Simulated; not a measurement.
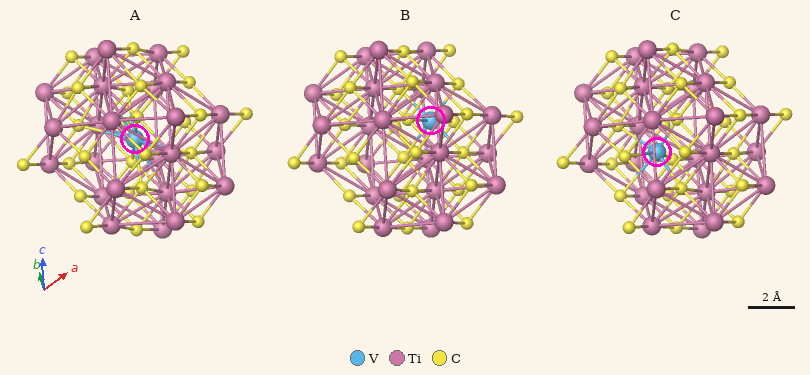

3 geometries from a converged minimum-energy path of a defect cell of composition Ti₆VC₈ (15 atoms in the cell), shuffled. A ball-and-stick model of the atoms within 5.1 Å of the middle of the path, seen from a free direction. The moving atom is ringed, with any periodic copies. Bonds to atoms that aren't drawn are left out.

All numbers below come from DFT PBE, scalar-relativistic, plane waves, PAW. Run with plane-wave cutoff 420 eV; k-point mesh 5 × 5 × 5; Gaussian smearing 0.1 eV; 5 movable images; climbing image.

### One of them is the converged climbing image. Which?

A. In order along the path, whose images run from 0 to 6: B (image 0, 0.00 eV), A (image 3, +5.41 eV), C (image 5, +0.84 eV). The V atom travels furthest, 3.06 Å from end to end, along −a, on a straight line. At the highest image its nearest neighbour (C) is 1.81 Å away, against 2.12 Å at the start, and the surrounding atoms stand up to 0.29 Å off the mean of their end positions.

Limits of the set-up: the periodic images lie only 6.1 Å apart, so the values are limited by the cell's size.

Cost: 25 min on 4 threads of Intel(R) Xeon(R) Processor @ 2.50GHz (Skylake/Cascade Lake), on a shared host, peak memory 3.2 GiB.
